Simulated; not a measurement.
**Al$_{3}$Cu: geometry relaxation (part 1 of 2)**

Al$_{3}$Cu (P4/mmm, 4 atoms in the cell), computed with DFT, r2SCAN, plane waves, PAW, no spin polarisation.

The structure derives from a Materials Project entry. Some settings of this run were made unusual or wrong on purpose. Figures and captions count atoms from 1; the log counts them from 0 in places.

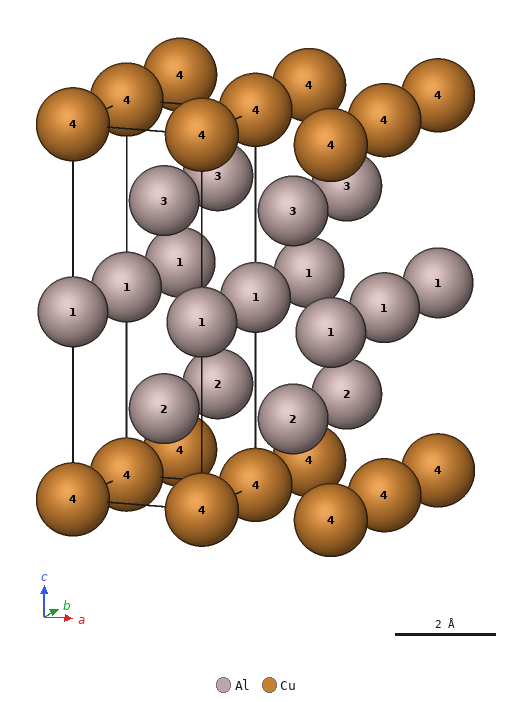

Figure 1. The starting structure (spheres-only view of the cell of the calculation, repeated 2 × 2 × 1, seen slightly off an axis; atoms are numbered from 1 in the order of the input).

Input:
```yaml
crystal:
  lattice:
    - [2.8012458269, 0.0, 0.0]
    - [0.0, 2.8012458269, 0.0]
    - [0.0, 0.0, 7.6670349636]
  atoms:
    - { symbol: Al, position: [0.0, 0.0, 0.5] }
    - { symbol: Al, position: [0.5, 0.5, 0.2226430006] }
    - { symbol: Al, position: [0.5, 0.5, 0.7773569994] }
    - { symbol: Cu, position: [0.0, 0.0, 0.0] }
basis:
  ecutwfc: 500
kpoints:
  mp_grid: { grid: [16, 16, 6] }
hamiltonian:
  xc: r2scan
scf:
  occupations: { method: gaussian, width: 0.1 }
  convergence: { dr2_threshold: 1.0e-20 }
  max_iter: 60
output:
  forces: true
  eigenvalues: true
  stress: true
relax:
  adjacent_minimum: "off"
  f_tol: 0.01
  max_steps: 30
  cell: { stress_tol: 0.1, fix: [volume] }
```

Run as:
```bash
dft run input.yaml --threads 1 --pin off --max-ram 2560MiB --backend cpu --events-out ev --progress --plain --runs-dir out
```

Output:
```
The last accepted step is kept in [file] (removed where the run ends without a failure and the disk answers)
Engine: dft, x86_64-unknown-linux-gnu
Pseudopotentials: kind: paw
Pseudopotential: Al, paw, valence charge 3, recommended cutoff 500 eV (meta_gga), Al.paw
Pseudopotential: Cu, paw, valence charge 19, recommended cutoff 500 eV (meta_gga), Cu.paw
Functional definition: r2SCAN
  parameter k0 = 0.174
  parameter k1 = 0.065
  parameter a1 = 4.9479
  exchange = r2scan_x(k0 = k0, k1 = k1, a1 = a1)
  correlation = r2scan_c
Crystal: 4 atoms, lattice volume = 60.163 Å³
Basis set: ecut = 500 eV, 1483 PW (Γ), exchange–correlation on 96×96×240 points (64 copies of the dense FFT grid, shifted against one another)
Bands: 18, of which v1, the nominal top of the filled ones, is band 14 counted from 1 (13 counted from 0)
Symmetry: 16 space group operations
Space group: P4/mmm (ITA 123), of the structure as read, at distance tolerance 3.9e-5 Å
k-points: 180 of 1536
Non-local potential: Al, projectors of the file, l = 0: 2, l = 1: 2, l = 2: 1
Non-local potential: Cu, projectors of the file, l = 0: 3, l = 1: 2, l = 2: 3, l = 3: 1
PAW form: soft (Blöchl's): semilocal exchange-correlation on the pseudo side does not see the compensation charge
PAW frozen core: Al, regenerated for the run's functional (the file was generated under x = pbe(κ = 0.804, μ = 0.2195149727645171), c = pbe(β = 0.06672455060314922))
PAW frozen core: Cu, regenerated for the run's functional (the file was generated under x = pbe(κ = 0.804, μ = 0.2195149727645171), c = pbe(β = 0.06672455060314922))
PAW one-centre angular grid: Al, 302 points (default); XC on 160 Gauss nodes
PAW one-centre angular grid: Cu, 590 points (default); XC on 160 Gauss nodes
Initial density: superposition of atomic densities (neutral atoms: chi_scale 0, normalization atom), corrected by the library's trained network
Initial wavefunctions: pseudopotential atomic-orbital guess
Functional: x = r2scan, c = r2scan; τ floored in thin density (d = 2e-4 eV/Å³)
SCF iter   1: F=—  HF=-8252.827782 eV  |F-HF|=—  |Δ(HF+E_count)|=         —  Δρ=2.22e-2  dr2=2.92e-1  dr2_τ=1.39e-2  ethr=1.77e-3  ⟨swp⟩=6.0  Hψ=17352  notcnv=0
preconditioner: auto → Kerker (q_TF=auto, 2.402 Å⁻¹)  [metal: Δε(μ)=0.027 eV  Ē_g=7.731 eV  σ=0.100 eV  W_gap=0.15  n_scr=16 (ndim 8)  ℏωp=21.4 eV  f_vac=0.000  D(μ)=1.61/eV (n_scr^D=4)]
SCF iter   2: F=—  HF=-8252.853822 eV  |F-HF|=—  |Δ(HF+E_count)|=   2.60e-2  Δρ=1.85e-2  dr2=1.11e-1  dr2_τ=1.11e-3  ethr=1.04e-3  ⟨swp⟩=2.0  Hψ=6762  notcnv=0  defer=49
SCF iter   3: F=—  HF=-8252.822772 eV  |F-HF|=—  |Δ(HF+E_count)|=   3.10e-2  Δρ=5.16e-3  dr2=3.25e-2  dr2_τ=4.80e-5  ethr=3.96e-4  ⟨swp⟩=2.0  Hψ=5321  notcnv=0  defer=49
SCF iter   4: F=—  HF=-8252.818370 eV  |F-HF|=—  |Δ(HF+E_count)|=   4.40e-3  Δρ=1.54e-3  dr2=1.51e-3  dr2_τ=1.04e-5  ethr=1.16e-4  ⟨swp⟩=1.0  Hψ=4673  notcnv=0  defer=48
SCF iter   5: F=—  HF=-8252.818525 eV  |F-HF|=—  |Δ(HF+E_count)|=   1.56e-4  Δρ=7.53e-4  dr2=8.12e-4  dr2_τ=1.98e-6  ethr=5.38e-6  ⟨swp⟩=2.1  Hψ=4338  notcnv=0  defer=48
SCF iter   6: F=—  HF=-8252.818409 eV  |F-HF|=—  |Δ(HF+E_count)|=   1.16e-4  Δρ=2.62e-4  dr2=4.42e-5  dr2_τ=9.75e-8  ethr=2.90e-6  ⟨swp⟩=1.4  Hψ=3331  notcnv=0  defer=48
SCF iter   7: F=—  HF=-8252.818414 eV  |F-HF|=—  |Δ(HF+E_count)|=   4.45e-6  Δρ=4.37e-5  dr2=1.27e-6  dr2_τ=7.24e-9  ethr=1.58e-7  ⟨swp⟩=2.0  Hψ=4018  notcnv=0  defer=48
SCF iter   8: F=—  HF=-8252.818410 eV  |F-HF|=—  |Δ(HF+E_count)|=   4.01e-6  Δρ=2.09e-5  dr2=2.28e-7  dr2_τ=7.10e-10  ethr=4.53e-9  ⟨swp⟩=2.3  Hψ=4810  notcnv=0  defer=48
SCF iter   9: F=—  HF=-8252.818410 eV  |F-HF|=—  |Δ(HF+E_count)|=   6.00e-9  Δρ=3.50e-6  dr2=7.32e-9  dr2_τ=2.24e-11  ethr=8.13e-10  ⟨swp⟩=1.5  Hψ=3781  notcnv=0  defer=48
SCF iter  10: F=—  HF=-8252.818410 eV  |F-HF|=—  |Δ(HF+E_count)|=   1.42e-9  Δρ=4.92e-7  dr2=1.45e-10  dr2_τ=5.59e-13  ethr=2.61e-11  ⟨swp⟩=2.2  Hψ=4639  notcnv=0  defer=48
SCF iter  11: F=—  HF=-8252.818410 eV  |F-HF|=—  |Δ(HF+E_count)|=  1.66e-10  Δρ=1.13e-7  dr2=7.81e-12  dr2_τ=2.92e-14  ethr=5.19e-13 (applied; sched 1.00e-12)  ⟨swp⟩=2.0  Hψ=4904  notcnv=0  defer=48
SCF iter  12: F=—  HF=-8252.818410 eV  |F-HF|=—  |Δ(HF+E_count)|=  3.64e-12  Δρ=2.07e-8  dr2=2.63e-13  dr2_τ=3.17e-15  ethr=2.79e-14 (applied; sched 1.00e-12)  ⟨swp⟩=2.0  Hψ=4918  notcnv=0  defer=48
SCF iter  13: F=—  HF=-8252.818410 eV  |F-HF|=—  |Δ(HF+E_count)|=  1.82e-12  Δρ=1.99e-8  dr2=1.72e-13  dr2_τ=1.34e-15  ethr=9.40e-16 (applied; sched 1.00e-12)  ⟨swp⟩=2.0  Hψ=5049  notcnv=0  defer=48
SCF iter  14: F=—  HF=-8252.818410 eV  |F-HF|=—  |Δ(HF+E_count)|=  3.64e-12  Δρ=1.90e-9  dr2=2.89e-15  dr2_τ=1.15e-16  ethr=6.15e-16 (applied; sched 1.00e-12)  ⟨swp⟩=2.1  Hψ=4646  notcnv=0  defer=48
SCF iter  15: F=—  HF=-8252.818410 eV  |F-HF|=—  |Δ(HF+E_count)|=  3.64e-12  Δρ=5.69e-10  dr2=3.41e-16  dr2_τ=2.37e-18  ethr=1.03e-17 (applied; sched 1.00e-12)  ⟨swp⟩=2.0  Hψ=4798  notcnv=0  defer=48
SCF iter  16: F=—  HF=-8252.818410 eV  |F-HF|=—  |Δ(HF+E_count)|=  1.82e-12  Δρ=1.67e-10  dr2=2.66e-17  dr2_τ=7.84e-20  ethr=1.22e-18 (applied; sched 1.00e-12)  ⟨swp⟩=2.1  Hψ=4839  notcnv=0  defer=48
SCF iter  17: F=—  HF=-8252.818410 eV  |F-HF|=—  |Δ(HF+E_count)|=  1.82e-12  Δρ=3.11e-11  dr2=6.56e-19  dr2_τ=2.13e-21  ethr=9.19e-19 (applied; sched 1.00e-12)  ⟨swp⟩=1.0  Hψ=3192  notcnv=0  defer=48
SCF iter  18: F=—  HF=-8252.818410 eV  |F-HF|=—  |Δ(HF+E_count)|=    0.00e0  Δρ=4.51e-12  dr2=1.45e-20  dr2_τ=1.34e-22  ethr=9.19e-19 (applied; sched 1.00e-12)  ⟨swp⟩=1.0  Hψ=3192  notcnv=0  defer=48
SCF iter  19: F=-8252.818410 eV  HF=-8252.818410 eV  |F-HF|=1.82e-12  |Δ(HF+E_count)|=    0.00e0  Δρ=2.83e-12  dr2=4.94e-21  dr2_τ=1.83e-23  ethr=1.00e-12  ⟨swp⟩=2.1  Hψ=5078  notcnv=0
the search or the solves at the SCF's close seem to have found levels that the self-consistency loop had missed (the run counts 1). By its estimate they hold under 1e-12 electrons; where the run keeps them, the occupations were computed again with them
SCF 1 converged in 19 iterations: F = -8252.818410 eV  dr2 = 4.94e-21
  greatest PAW one-centre occupation: 1.000 electrons in one spin orbital (limit 2), on the Cu atom at site 3 (counted from 0), in its partial waves of l = 0
relax step   1: F+E_penalty+E_count = -8252.81840964 eV  Δ(F+E_penalty+E_count) = +0.000e0 eV  max|allowed force component| = 5.641e-2 eV/Å  Δτ_max = 0.0000 Å  P = -3.059 GPa  Ω = 60.163 Å³  fix = [volume]  reactions: volume -3.059 GPa  (19 SCF iters, accepted)
Initial density: handed on by an earlier stage of this run
Initial wavefunctions: those handed on with the density
iter 1 solved again at ethr=2.67e-6 eV; its pass at ethr=3.10e-3 eV (dr2=7.49e-4 eV) is discarded
SCF iter   1: F=—  HF=-8252.818960 eV  |F-HF|=—  |Δ(HF+E_count)|=         —  Δρ=4.31e-4  dr2=7.57e-4  dr2_τ=4.92e-5  ethr=2.67e-6  ⟨swp⟩=1.6  Hψ=16315  notcnv=0
preconditioner: auto → Kerker (q_TF=auto, 2.402 Å⁻¹)  [metal: Δε(μ)=0.020 eV  Ē_g=7.542 eV  σ=0.100 eV  W_gap=0.11  n_scr=16 (ndim 8)  ℏωp=21.4 eV  f_vac=0.000  D(μ)=1.54/eV (n_scr^D=4)]
SCF iter   2: F=—  HF=-8252.818979 eV  |F-HF|=—  |Δ(HF+E_count)|=   1.91e-5  Δρ=2.63e-4  dr2=3.76e-4  dr2_τ=7.48e-7  ethr=2.67e-6  ⟨swp⟩=1.0  Hψ=3245  notcnv=0
SCF iter   3: F=—  HF=-8252.818980 eV  |F-HF|=—  |Δ(HF+E_count)|=   8.57e-7  Δρ=8.31e-4  dr2=2.46e-4  dr2_τ=1.22e-6  ethr=1.34e-6  ⟨swp⟩=2.0  Hψ=4417  notcnv=0
SCF iter   4: F=—  HF=-8252.818928 eV  |F-HF|=—  |Δ(HF+E_count)|=   5.21e-5  Δρ=4.19e-5  dr2=3.05e-6  dr2_τ=2.74e-8  ethr=8.77e-7  ⟨swp⟩=2.1  Hψ=4579  notcnv=0
SCF iter   5: F=—  HF=-8252.818928 eV  |F-HF|=—  |Δ(HF+E_count)|=   7.17e-7  Δρ=2.31e-5  dr2=2.82e-7  dr2_τ=4.31e-9  ethr=1.09e-8  ⟨swp⟩=2.0  Hψ=4011  notcnv=0
SCF iter   6: F=—  HF=-8252.818929 eV  |F-HF|=—  |Δ(HF+E_count)|=   9.54e-8  Δρ=1.54e-5  dr2=1.13e-7  dr2_τ=3.35e-10  ethr=1.01e-9  ⟨swp⟩=2.1  Hψ=4865  notcnv=0
SCF iter   7: F=—  HF=-8252.818928 eV  |F-HF|=—  |Δ(HF+E_count)|=   8.14e-9  Δρ=2.66e-6  dr2=6.43e-9  dr2_τ=2.68e-11  ethr=4.03e-10  ⟨swp⟩=2.4  Hψ=4671  notcnv=0
SCF iter   8: F=—  HF=-8252.818929 eV  |F-HF|=—  |Δ(HF+E_count)|=   1.26e-9  Δρ=1.96e-6  dr2=1.87e-9  dr2_τ=2.18e-11  ethr=2.30e-11  ⟨swp⟩=2.3  Hψ=4933  notcnv=0
SCF iter   9: F=—  HF=-8252.818929 eV  |F-HF|=—  |Δ(HF+E_count)|=  1.64e-10  Δρ=5.66e-7  dr2=1.47e-10  dr2_τ=9.49e-13  ethr=6.68e-12  ⟨swp⟩=2.2  Hψ=4855  notcnv=0
SCF iter  10: F=—  HF=-8252.818929 eV  |F-HF|=—  |Δ(HF+E_count)|=  9.09e-12  Δρ=8.93e-8  dr2=4.41e-12  dr2_τ=6.45e-14  ethr=5.26e-13 (applied; sched 1.00e-12)  ⟨swp⟩=2.0  Hψ=4960  notcnv=0
SCF iter  11: F=—  HF=-8252.818929 eV  |F-HF|=—  |Δ(HF+E_count)|=  3.64e-12  Δρ=3.07e-8  dr2=5.15e-13  dr2_τ=4.08e-15  ethr=1.57e-14 (applied; sched 1.00e-12)  ⟨swp⟩=2.4  Hψ=4940  notcnv=0
SCF iter  12: F=—  HF=-8252.818929 eV  |F-HF|=—  |Δ(HF+E_count)|=  1.82e-12  Δρ=4.24e-9  dr2=9.07e-15  dr2_τ=1.65e-16  ethr=1.84e-15 (applied; sched 1.00e-12)  ⟨swp⟩=2.4  Hψ=4953  notcnv=0
SCF iter  13: F=—  HF=-8252.818929 eV  |F-HF|=—  |Δ(HF+E_count)|=    0.00e0  Δρ=7.02e-10  dr2=3.39e-16  dr2_τ=2.42e-18  ethr=3.24e-17 (applied; sched 1.00e-12)  ⟨swp⟩=2.0  Hψ=5035  notcnv=0
SCF iter  14: F=—  HF=-8252.818929 eV  |F-HF|=—  |Δ(HF+E_count)|=    0.00e0  Δρ=1.36e-10  dr2=1.83e-17  dr2_τ=1.49e-19  ethr=1.21e-18 (applied; sched 1.00e-12)  ⟨swp⟩=2.0  Hψ=5003  notcnv=0
SCF iter  15: F=—  HF=-8252.818929 eV  |F-HF|=—  |Δ(HF+E_count)|=  1.82e-12  Δρ=4.71e-11  dr2=1.27e-18  dr2_τ=1.57e-20  ethr=9.19e-19 (applied; sched 1.00e-12)  ⟨swp⟩=1.0  Hψ=3240  notcnv=0
SCF iter  16: F=—  HF=-8252.818929 eV  |F-HF|=—  |Δ(HF+E_count)|=  1.82e-12  Δρ=2.11e-11  dr2=3.53e-19  dr2_τ=9.92e-22  ethr=9.19e-19 (applied; sched 1.00e-12)  ⟨swp⟩=1.0  Hψ=3240  notcnv=0
SCF iter  17: F=-8252.818929 eV  HF=-8252.818929 eV  |F-HF|=5.46e-12  |Δ(HF+E_count)|=  1.82e-12  Δρ=4.28e-12  dr2=7.12e-21  dr2_τ=8.51e-23  ethr=1.00e-12  ⟨swp⟩=1.0  Hψ=7200  notcnv=0
SCF 2 converged in 17 iterations: F = -8252.818929 eV  dr2 = 7.12e-21
relax step   2: F+E_penalty+E_count = -8252.81892850 eV  Δ(F+E_penalty+E_count) = -5.189e-4 eV  max|allowed force component| = 1.378e-2 eV/Å  Δτ_max = 0.0074 Å  P = -2.978 GPa  Ω = 60.163 Å³  energy of the carried Pulay correction = -1.325e-18 eV  fix = [volume]  reactions: volume -2.978 GPa  (17 SCF iters, accepted)
iter 1 solved again at ethr=1.90e-7 eV; its pass at ethr=3.10e-3 eV (dr2=5.33e-5 eV) is discarded
```

Run time: the run behind this (4 atoms in its input) needed 54 s on one thread of AMD EPYC 9R45 (Zen 5), with a peak memory of 0.7 GiB. The host was shared, and the program was a development build.
